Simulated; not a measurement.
## A series of single points on Au

System: Au (Cmcm, 2 atoms in the cell).
Method: DFT r2SCAN, scalar-relativistic, plane waves, PAW, no spin polarisation.

The 6 runs differ only in the geometry, by a shift of atoms along one path in a fixed cell. The shift s is measured from run 4: Au1 moves along the Cartesian direction (0.00, 0.00, −1.00), and Au2 with it in fixed proportion. The structure derives from a Materials Project entry.

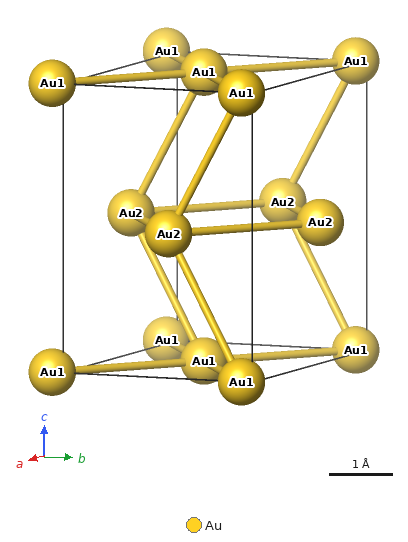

Figure 1. The structure of run 4 (ball-and-stick view of the cell 2 times as large as that of the calculation, set on its symmetry axes, seen slightly off an axis; atoms are numbered from 1 in the order of the input). An atom can appear more than once, as a periodic image.

**Input of run 4**
```yaml
crystal:
  lattice:
    - [-1.6376879824, 1.6376879824, 1.6376879824]
    - [1.6376879824, -1.6376879824, 1.6376879824]
    - [3.2753759647, 3.2753759647, 0.0]
  atoms:
    - { symbol: Au, position: [-0.0572453367, -0.0572453367, 0.0] }
    - { symbol: Au, position: [0.5572453367, 0.5572453367, 0.5] }
basis:
  ecutwfc: 500
kpoints:
  mp_grid: { grid: [22, 22, 14] }
hamiltonian:
  xc: r2scan
scf:
  occupations: { method: gaussian, width: 0.15 }
output:
  forces: true
  stress: true
  eigenvalues: true
```

Command:
```bash
dft run input.yaml --threads 2 --pin off --max-ram 5120MiB --backend cpu --events-out ev --progress --plain --runs-dir out
```

Run 2 differs from it as follows:
```diff
-    - { symbol: Au, position: [-0.0572453367, -0.0572453367, 0.0] }
-    - { symbol: Au, position: [0.5572453367, 0.5572453367, 0.5] }
+    - { symbol: Au, position: [0.0457962694, 0.0457962694, 0.0] }
+    - { symbol: Au, position: [0.4542037306, 0.4542037306, 0.5] }
```

**Results, with one run withheld**

| run | shift s of Au1 (Å) | free energy per atom, from the lowest run given (meV) | pressure (GPa) | force along the path (eV/Å) |
| --- | --- | --- | --- | --- |
| 1 | −0.4875 | 199.18 | 11.07 | 3.020 |
| 2 | −0.3375 | ? | ? | ? |
| 3 | −0.0750 | 0.00 | 1.89 | −1.168 |
| 4 | 0.0000 | 58.45 | 4.68 | −1.948 |
| 5 | 0.0375 | 98.54 | 6.54 | −2.327 |
| 6 | 0.0750 | 145.60 | 8.68 | −2.689 |

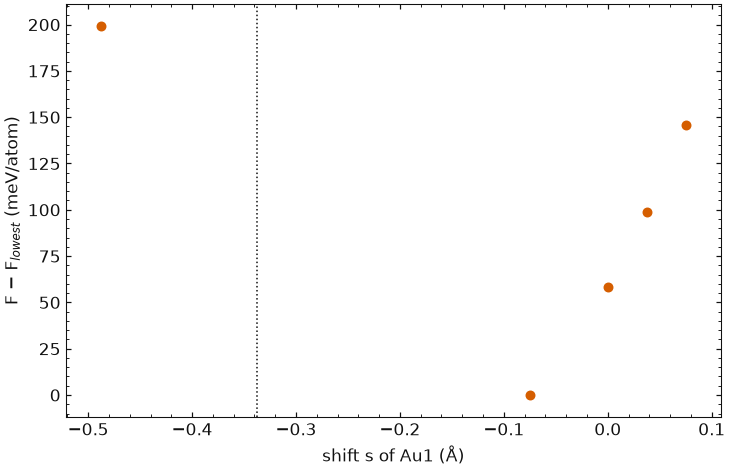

Figure 2. Free energy per atom of the runs given; the dotted line marks run 2.

Estimate the energy of run 2 from the others.

A cubic polynomial in the coordinate, fitted to the 5 runs given, misses them by at most 0.05 meV per atom. With x = s + 0.0900, it reads F = −8.2545 + 511.28 x + 2566.7 x² − 81.514 x³ (meV per atom). At run 2 it gives 23.67 meV per atom, and the run itself gives 25.56. The slope of the fit gives a force −dF/ds of 1.548 eV/Å along the path (summed over the atoms that move), and the printed forces give 1.559 eV/Å. The fit has its minimum at s = −0.1891 Å.

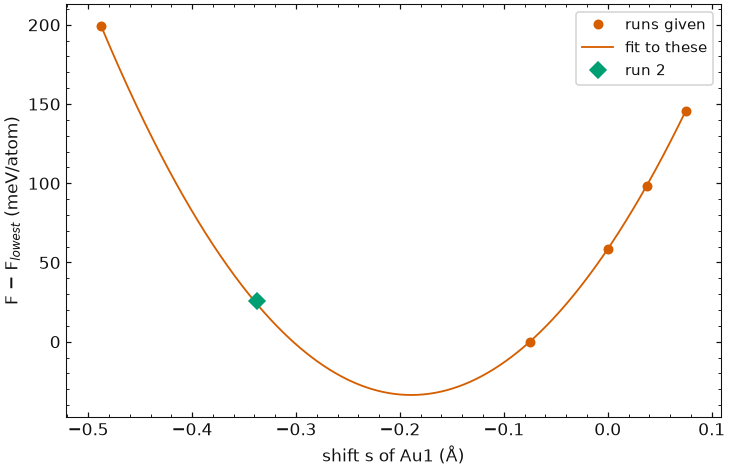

Figure 3. The fit and the withheld run.

**Output, shortened to warnings, some set-up lines, iterations and results (run 2)**
```
Basis set: ecut = 500 eV, 873 PW (Γ), exchange–correlation on 96×96×144 points (64 copies of the dense FFT grid, shifted against one another)
Symmetry: 8 space group operations
k-points: 1064 of 6776
Initial density: superposition of atomic densities (neutral atoms: chi_scale 0, normalization atom), corrected by the library's trained network
[...]
SCF iter   1: F=—  HF=-26326.877019 eV  |F-HF|=—  |Δ(HF+E_count)|=         —  Δρ=1.47e-2  dr2=7.84e-2  dr2_τ=8.28e-3  ethr=1.77e-3  ⟨swp⟩=4.6  Hψ=92140  notcnv=0
SCF iter   2: F=—  HF=-26326.861879 eV  |F-HF|=—  |Δ(HF+E_count)|=   1.51e-2  Δρ=5.98e-3  dr2=1.18e-2  dr2_τ=2.08e-3  ethr=2.06e-4  ⟨swp⟩=1.9  Hψ=41209  notcnv=0
SCF iter   3: F=—  HF=-26326.862834 eV  |F-HF|=—  |Δ(HF+E_count)|=   9.56e-4  Δρ=2.18e-3  dr2=1.32e-3  dr2_τ=5.87e-5  ethr=3.11e-5  ⟨swp⟩=2.0  Hψ=33048  notcnv=0
SCF iter   4: F=—  HF=-26326.863336 eV  |F-HF|=—  |Δ(HF+E_count)|=   5.02e-4  Δρ=6.10e-4  dr2=7.74e-5  dr2_τ=8.31e-6  ethr=3.47e-6  ⟨swp⟩=2.0  Hψ=44418  notcnv=0
SCF iter   5: F=—  HF=-26326.863364 eV  |F-HF|=—  |Δ(HF+E_count)|=   2.75e-5  Δρ=1.58e-4  dr2=1.02e-5  dr2_τ=6.04e-7  ethr=2.04e-7  ⟨swp⟩=2.4  Hψ=40856  notcnv=0
SCF iter   6: F=—  HF=-26326.863365 eV  |F-HF|=—  |Δ(HF+E_count)|=   1.08e-6  Δρ=3.46e-5  dr2=4.45e-7  dr2_τ=9.54e-9  ethr=2.68e-8  ⟨swp⟩=2.0  Hψ=35864  notcnv=0
SCF iter   7: F=-26326.863365 eV  HF=-26326.863365 eV  |F-HF|=3.29e-9  |Δ(HF+E_count)|=   2.12e-8  Δρ=3.54e-6  dr2=3.40e-9  dr2_τ=6.58e-10  ethr=2.63e-10  ⟨swp⟩=5.8  …
SCF 1 converged in 7 iterations: F = -26326.863365 eV  dr2 = 3.40e-9
SCF converged after 7 iterations
Free energy (F): -26326.863365 eV
Harris-Foulkes:  -26326.863365 eV  (|F-HF|=3.29e-9)
Internal energy: -26326.857391 eV  (E = F + TS)
E sigma→0 (E₀):  -26326.860378 eV
Entropy (-TS):   -0.005974 eV (-2.987 meV/atom)
Fermi energy:    19.695451 eV
--- Per-component energies (eV) ---
  E_band       = -480.029684
  E_kinetic    = 1211.461306
  E_local      = -3529.185582  (includes V_loc(G=0)·N_el)
  E_nonlocal   = 151.653035
  E_hartree    = 1504.288761
  E_xc         = -436.255040
  E_vxc        = -613.559171  (∫ρ·V_xc dr)
  E_paw        = -19462.555331  (= ΣΔE_a)
  E_vpaw       = -750.837960  (= ΣTr[D̂ρ^β])
  E_aug_tail   = 0.001477  (compensation charges beyond the density's cutoff)
  E_vtau       = 41.861643  (kinetic-family band-sum trace: ∫τ·v_τ [+ j·A + Jᵃ·Aᵃ] dr)
  E_ewald      = -5765.913369
  E_core_change = -0.352647  (= ΣΔE_core)
  E_smearing   = -0.005974  (= −TS)
  E_closure    = -0.000000  (closes the sum)
  Σ components = -26326.863365   (vs F -26326.863365, Δ=0.00e0)
--- Forces (eV/Å), atoms counted from 1 ---
  atom   1  Au     0.00000000    -0.00000000    -0.77957765
  atom   2  Au     0.00000000    -0.00000000     0.77957765
  max |Σ_I F_I| component: 1.11e-16 eV/Å
--- Stress (GPa, compression-positive) ---
        3.900622       4.162951       0.000000
        4.162951       3.900622       0.000000
       -0.000000      -0.000000       1.576021
  P = ⅓ Tr σ = 3.1258 GPa (31.258 kbar)
```

Notes: Spin–orbit coupling is left out, which matters for Au.

Cost: 6 timed runs behind this (r2SCAN single point; inputs of 2 atoms) took 33 to 43 s of wall time each (median 37 s), on 2 threads of Intel Xeon at 2.7 GHz. The hosts were shared, and the program was a development build.
